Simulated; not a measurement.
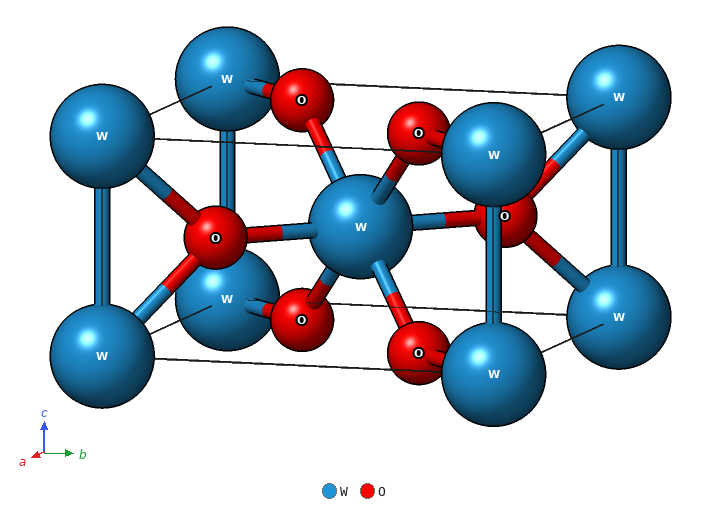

The image is a ball-and-stick drawing of a crystal, viewed slightly off an axis. The edges of the simulation cell are marked.

```xyz
6
Lattice="4.9967 0.0000 0.0000 0.0000 4.9967 0.0000 0.0000 0.0000 2.7000" Properties=species:S:1:pos:R:3 pbc="T T T"
W     0.0000    4.9967    0.0000
W     2.4983    2.4983    1.3500
O     1.4013    1.4013    0.0000
O     1.0970    3.8996    1.3500
O     3.5954    3.5954    0.0000
O     3.8996    1.0970    1.3500
```

Computed with an electronic-structure code, DFT PBE, scalar-relativistic, plane waves, PAW. Settings: a basis cut at 420 eV, k-mesh 8×8×14, Gaussian smearing of 0.1 eV, no spin polarisation.

Q: Predict the Bader charges.

A: W +2.27 e; O -1.13 e.

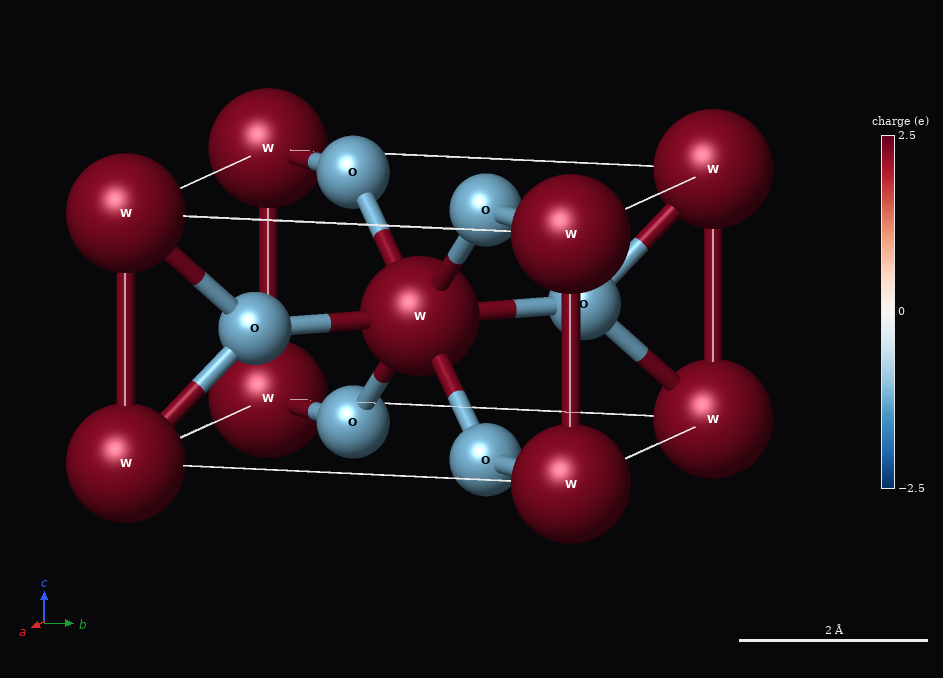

The atoms coloured by those charges.

The model was built from a structure as deposited in the Crystallography Open Database. Earlier steps of the study may have refined or changed the cell and positions. The program was used for an electronic-structure calculation on it.

Timing: a run of the PBE single point behind this (6 atoms in its input) needed 2.1 min of wall time on one thread of Arm Neoverse V1. Launch command: `dft run input.yaml --threads 1 --pin off --max-ram 2560MiB --backend cpu --events-out ev --progress --plain --runs-dir out`. The host was shared, so the time is rough. The program was a development build.
